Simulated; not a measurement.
Input file:

```
crystal:
  lattice:
    - [2.70465, -2.70465, 0.0]
    - [2.70465, 0.0, -2.70465]
    - [5.95023, 4.86837, 5.4093]
  atoms:
    - { symbol: Zn, position: [0.64166, 0.6666666667, 0.1250333333] }
    - { symbol: Zn, position: [-0.15834, 0.0, 0.7917] }
    - { symbol: Zn, position: [0.24166, 0.3333333333, 0.4583666667] }
    - { symbol: S, position: [0.49166, 0.6666666667, 0.8750333333] }
    - { symbol: S, position: [0.89166, 1.0, 0.5417] }
    - { symbol: S, position: [0.29166, 0.3333333333, 0.2083666667] }
basis:
  ecutwfc: 420
kpoints:
  mp_grid: { grid: [8, 8, 3] }
hamiltonian:
  xc: lda
scf:
  occupations: { method: gaussian, width: 0.05 }
output:
  forces: true
  stress: true
  eigenvalues: true
  write_density: true
  write_potential: true
  elf: true
  volumetric_format: npy
```

Launched as:

```sh
dft run input.yaml --threads 2 --pin off --max-ram 5120MiB --backend cpu --events-out ev --progress --plain --runs-dir out
```

Below, planes, directions and counts refer to the conventional cell (a = 3.82 Å, b = 3.82 Å, c = 9.40 Å, α = 87.67°, β = 85.33°, γ = 60.00°).

Space group P1; not relaxed (largest force 0.6 eV/Å); computed pressure about −5 GPa in this cell.

Method: DFT LDA, scalar-relativistic, plane waves, PAW.

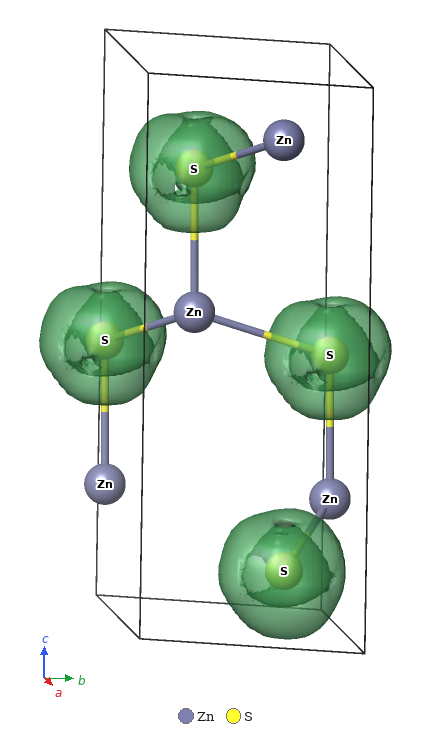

ZnS. Isosurface of the electron localisation function at 0.8 (green), seen slightly off an axis. Core shells and regions of very low density are left out. Sticks mark near contacts.

Core electrons are frozen (PAW), and the valence fields are smoothed inside the atomic spheres.

> Describe the localisation domains.

The surface consists of three regions wrapped around S (the valence shell of each), counted in one cell of 6 atoms. Any copies at cell faces, edges or corners count once.

Values along some short contacts:
Zn–S (2.34 Å): the ELF peaks at about 0.90 in the valence shell of S, 0.8 Å from its nucleus, and is about 0.55 at the midpoint. Zn–S (2.46 Å): the ELF peaks at about 0.90 in the valence shell of S, 0.9 Å from its nucleus, and is about 0.55 at the midpoint.

> Metal or insulator at this level of theory?

It is gapped, with a Kohn–Sham gap of 1.6 eV on the k-point mesh (the band edges may lie off the mesh, which would make the gap smaller).

The LDA single point behind this (6 atoms in its input) took 8.1 s of wall time on 2 threads of AMD EPYC 9R45 (Zen 5), with a peak memory of 0.59 GiB. The host was shared, so the time is rough. The program was a development build.
